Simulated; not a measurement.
# Zr (P-1): settings compared, part 2 of 2

The steps go on from the part before.

## 4. Band structure, RPBE (atom 2 moved 0.06 Å)

Input file input.yaml:

```yaml
crystal:
  lattice:
    - [3.23199822, 0.0, 0.0]
    - [-1.61599911, 2.79899257, 0.0]
    - [0.0, 0.0, 5.147]
  atoms:
    - { symbol: Zr, position: [0.33465424, 0.67413001, 0.25389985] }
    - { symbol: Zr, position: [0.66534576, 0.32586999, 0.74610015] }
hamiltonian:
  xc: rpbe
  pseudopotentials: { kind: paw }
kpoints:
  mp_grid: { grid: [9, 9, 5] }
  band_path:
    path:
      - [[0.0, 0.0, 0.0], [0.5, 0.0, 0.0], [0.3333333333, 0.3333333333, 0.0], [0.0, 0.0, 0.0], [0.0, 0.0, 0.5], [0.5, 0.0, 0.5], [0.3333333333, 0.3333333333, 0.5], [0.0, 0.0, 0.5]]
      - [[0.5, 0.0, 0.5], [0.5, 0.0, 0.0]]
      - [[0.3333333333, 0.3333333333, 0.0], [0.3333333333, 0.3333333333, 0.5]]
    npoints: 14
scf:
  occupations: { method: fermi_dirac, width: 0.05 }
  n_extra_bands: 6
output:
  forces: true
  stress: true
  eigenvalues: true
  fatbands: true
```

Potentials or basis: built-in PAW.

Started as:

```
> dft run input.yaml --threads 2 --pin off --max-ram 5632MiB --backend cpu --events-out ev --progress --plain --runs-dir out
```

What it wrote:

```text
Warning: RAYON_NUM_THREADS=2 ignored (pool sized by the plan → 2); use --threads N
scf.n_extra_bands = 6 over 12 filled bands (N_el = 24.0): the run solves 18 bands
Engine: dft, aarch64-unknown-linux-gnu
Pseudopotentials: kind: paw
Pseudopotential: Zr, paw, valence charge 12, recommended cutoff 420 eV (normal), Zr.paw
Functional definition: RPBE
  parameter kappa = 0.804
  parameter beta = 0.06672455060314922
  exchange = rpbe_x(kappa = kappa, mu = beta*pi^2/3)
  correlation = pbe_c(beta = beta)
Crystal: 2 atoms, lattice volume = 46.562 Å³
Basis set: ecut = 420 eV, 929 PW (Γ), exchange–correlation on 48×48×72 points (8 copies of the dense FFT grid, shifted against one another)
Bands: 18, of which v1, the nominal top of the filled ones, is band 12 counted from 1 (11 counted from 0)
Symmetry: 2 space group operations
Space group: P-1 (ITA 2), of the structure as read, at distance tolerance 3.6e-5 Å
k-points: 203 of 405
[... 35 lines left out ...]
  E_aug_tail   = 0.000049  (compensation charges beyond the density's cutoff)
  E_ewald      = -2096.712989
  E_core_change = -0.155255  (= ΣΔE_core)
  E_smearing   = -0.015133  (= −TS)
  E_closure    = 0.000000  (closes the sum)
  Σ components = -8381.332521   (vs F -8381.332521, Δ=0.00e0)
--- Forces (eV/Å), atoms counted from 1 ---
  atom   1  Zr     0.01539683    -0.03995066    -0.16730578
  atom   2  Zr    -0.01539683     0.03995066     0.16730578
  max |Σ_I F_I| component: 0.00e0 eV/Å
--- Stress (GPa, compression-positive) ---
        2.127437       0.110282      -0.005157
        0.110282       2.773854       0.014291
       -0.005157       0.014291       3.414692
  P = ⅓ Tr σ = 2.7720 GPa (27.720 kbar)
--- Band table (eV; the first three rows and the last of 203) ---
  k-point 0: bands = ["-34.7632", "-34.6076", "-13.2935", "-12.4338", "-12.4175", "-12.2895", "-12.2872", "-12.2786", "8.4544", "11.0690", "14.9364", "14.9836", "15.0431", "15.3043", "15.6094", "15.6880", "16.1583", "16.3458"]
  k-point 1: bands = ["-34.7488", "-34.6224", "-13.2038", "-12.4203", "-12.4060", "-12.3877", "-12.3015", "-12.2933", "8.7831", "11.0291", "14.6375", "14.8120", "14.8396", "14.9223", "15.3814", "15.4627", "16.6157", "16.8012"]
  k-point 2: bands = ["-34.7117", "-34.6603", "-12.9660", "-12.6468", "-12.3821", "-12.3749", "-12.3325", "-12.3308", "9.6468", "10.6061", "14.0391", "14.4017", "14.7735", "14.7894", "14.9878", "15.0469", "17.5347", "17.6802"]
  k-point 202: bands = ["-34.6366", "-34.5806", "-13.0945", "-12.9668", "-12.7645", "-12.6382", "-12.4734", "-12.4307", "11.2859", "12.0214", "12.5418", "13.3711", "14.5580", "15.0345", "15.3436", "17.6584", "18.2815", "18.7325"]
```

bands.tsv:

```text
# k_distance	band_0	band_1	band_2	band_3	band_4	band_5	band_6	band_7	band_8	band_9	band_10	band_11	band_12	band_13	band_14	band_15	band_16	band_17
[... 146 lines left out ...]
7.833241	-48.696876	-48.694191	-27.154097	-27.147613	-26.986046	-26.874662	-26.571231	-26.561175	-1.509059	-1.434812	-1.425287	-1.159843	-0.055904	0.000015	1.791619	2.502006	4.376993	4.394383
7.876839	-48.696506	-48.694549	-27.161828	-27.156981	-26.970357	-26.890706	-26.560310	-26.553429	-1.446912	-1.435808	-1.426964	-1.183984	-0.061223	-0.022559	1.838597	2.336842	4.372159	4.387453
7.920437	-48.696181	-48.694866	-27.166265	-27.162898	-26.956041	-26.905242	-26.553105	-26.549306	-1.442962	-1.437367	-1.379695	-1.211369	-0.060345	-0.040156	1.895922	2.206636	4.369205	4.382123
7.964035	-48.696026	-48.695018	-27.167599	-27.165040	-26.948738	-26.912619	-26.550217	-26.548400	-1.443564	-1.438733	-1.354889	-1.226604	-0.055709	-0.050369	1.931309	2.146604	4.368165	4.380188
```

Wall time 5.1 s (2 threads of Arm Neoverse V2, shared host); peak memory 0.41 GiB.

What came out:

| Quantity | Value |
| --- | --- |
| Free energy | -8381.3325 eV |
| Pressure | 2.8 GPa |
| Largest force | 0.173 eV/Å |
| Band gap on the k mesh | none (metal or under the smearing width) |

Forces on the atoms (eV/Å):
```
Zr   0.015 -0.040 -0.167
Zr  -0.015  0.040  0.167
```

Stress tensor (GPa, compression positive):
```
 2.13  0.11 -0.01
 0.11  2.77  0.01
-0.01  0.01  3.41
```

Levels at the corners of the path, in eV from the Fermi level:
| point | band 10 | band 11 | band 12 | band 13 | band 14 | band 15 |
| --- | --- | --- | --- | --- | --- | --- |
| Γ | -3.04 | 0.83 | 0.88 | 0.94 | 1.20 | 1.50 |
| M | -2.52 | -2.16 | -0.23 | 0.53 | 0.80 | 1.46 |
| K | -1.38 | -1.37 | -1.15 | 0.21 | 0.31 | 1.80 |
| Γ | -3.04 | 0.83 | 0.88 | 0.94 | 1.20 | 1.50 |
| A | -3.93 | -0.12 | 0.18 | 0.73 | 0.75 | 0.77 |
| L | -2.85 | -1.13 | -1.00 | 1.59 | 1.61 | 2.10 |
| H | -1.44 | -1.35 | -1.23 | -0.06 | -0.05 | 1.93 |
| A | -3.93 | -0.12 | 0.18 | 0.73 | 0.75 | 0.77 |
| L | -2.85 | -1.13 | -1.00 | 1.59 | 1.61 | 2.10 |
| M | -2.52 | -2.16 | -0.23 | 0.53 | 0.80 | 1.46 |
| K | -1.38 | -1.37 | -1.15 | 0.21 | 0.31 | 1.80 |
| H | -1.44 | -1.35 | -1.23 | -0.06 | -0.05 | 1.93 |

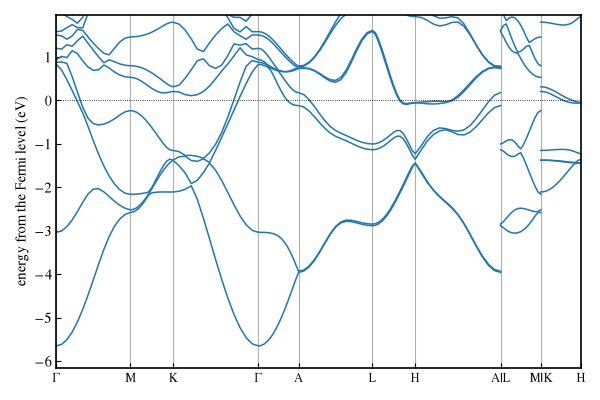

Bands along the path. Deeper bands lie below the picture.

## 5. Overview

| level | gap on the mesh (eV) | pressure (GPa) | largest force (eV/Å) |
| --- | --- | --- | --- |
| PBE | none | 0.5 | 0.17 |
| PBEsol | none | -3.2 | 0.15 |
| RPBE | none | 2.8 | 0.17 |

Alike in all rows: task band structure; potentials or basis built-in PAW; no spin polarisation; cell atom 2 moved 0.06 Å; k mesh 9 × 9 × 5; cutoff (eV) 420; smearing fermi-dirac 0.05 eV.

Total energies depend on the potentials used, so only differences within one code and one set of settings carry meaning.
